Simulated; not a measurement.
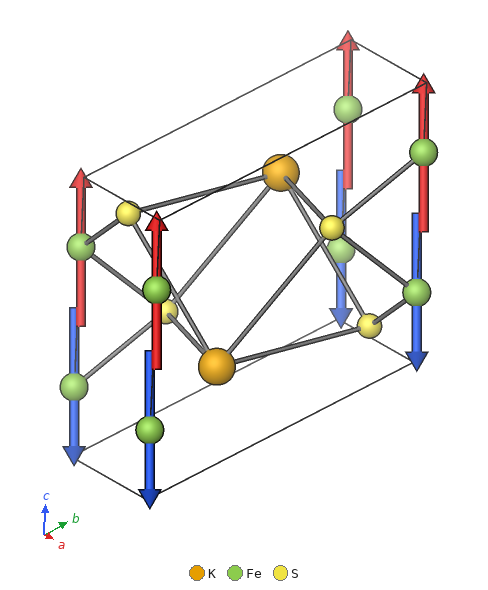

Crystal structure, ball-and-stick style, seen slightly off an axis. The outline marks the simulation cell. Arrows are the site magnetic moments above 0.25 μB (those induced on non-metal atoms are left out); longer means larger, and red and blue are up and down (without spin-orbit coupling the axis itself is arbitrary).

This is the lowest state found for KFeS2. Results below were computed with an electronic-structure code, DFT, PAW plane waves, r2SCAN; the settings were an energy cutoff of 500 eV, k-points on a 3×3×4 grid, Fermi-Dirac smearing of 0.029 eV, collinear spins.

Q: Name the magnetic order and give the moments.

A: Antiferromagnetic (within this cell). Site moments: 1 Fe +3.3 μB and 1 Fe −3.3 μB. The net spin moment of the whole cell is 0.0 μB.

The picture shows an entry, possibly a prediction, of the Crystallography Open Database, scaled to 101.3 % of the listed volume; the geometry isn't optimised. It was run through an electronic-structure code as a DFT input.

Run time: the run behind this (8 atoms in its input) took 2.5 min of wall time on one thread (processor not recorded). The program was a development build.
